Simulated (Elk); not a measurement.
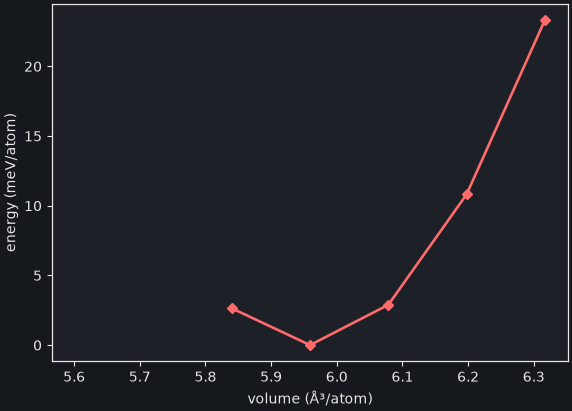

The figure shows the energy against volume for BN, space group F-43m (No. 216).

Cell as given: a = 2.564 Å, b = 2.564 Å, c = 2.564 Å, α = 60.00°, β = 60.00°, γ = 60.00°; 2 atoms.

Calculation (Elk 11.2.3 (patched build)): all-electron LAPW DFT, no spin polarisation; energies at scaled volumes of the given cell, shape and fractions fixed, counted from the fit's minimum, third-order Birch-Murnaghan fit. Level: PBE.

- k mesh: 13×13×13
- occupations: Fermi–Dirac
- smearing width: 0.05 eV
- potentials: APW+lo converged
- program settings: rgkmax 10

The points at volume 5.6017 Å³/atom and 5.7209 Å³/atom are left out of the plot. What values does the calculation give there?

```csv
volume (Å³/atom),energy (meV/atom)
5.6017,26.73
5.7209,11.35
```

The PBE single point behind this (2 atoms in its input) took 28 min on 4 threads of Arm Neoverse V1. Launch command: `OMP_NUM_THREADS=4 elk`. The host was shared with other jobs.
